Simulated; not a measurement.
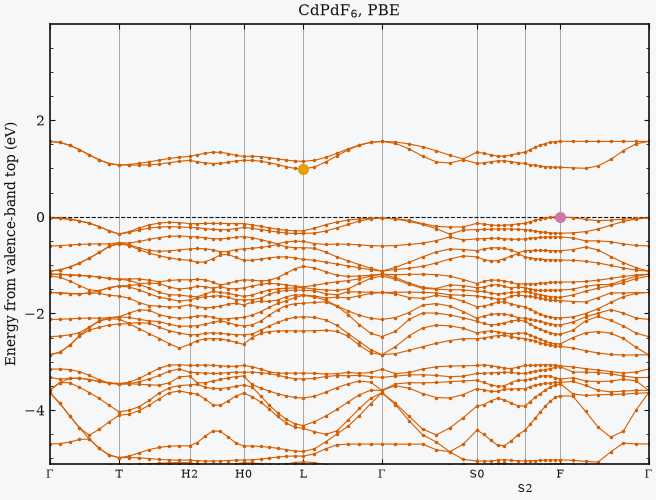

Describe the figure.

Band structure of CdPdF₆, space group R-3 (No. 148), 8 atoms in the cell, a database entry, rescaled. Level of theory: DFT with PBE, PAW plane waves, no spin polarisation, 6×6×6 k mesh, 420 eV cutoff, Fermi-Dirac smearing of 0.1 eV. Energies are counted from the top of the valence band. The path runs straight from each named point to the next.

The material is gapped. The gap along this path is 0.99 eV, from the valence-band top at F to the conduction-band bottom at L; the smallest direct gap, at F, is only slightly larger at 1.02 eV. The top valence level at F is a single band, not degenerate (spin aside). The top valence band spans 0.4 eV and the lowest conduction band 0.6 eV. The direct gaps are 1.31 eV at H2, 1.43 eV at T and 1.24 eV at S2.

The atoms aren't at rest in this cell (largest force 2.5 eV/Å), so the relaxed material can differ.

The run behind this (8 atoms in its input) took 79 s (wall time) on one thread of Arm Neoverse V1. Launch command: `dft run input.yaml --threads 1 --pin off --max-ram 2560MiB --backend cpu --events-out ev --progress --plain --runs-dir out`. The host was shared, and the program was a development build.
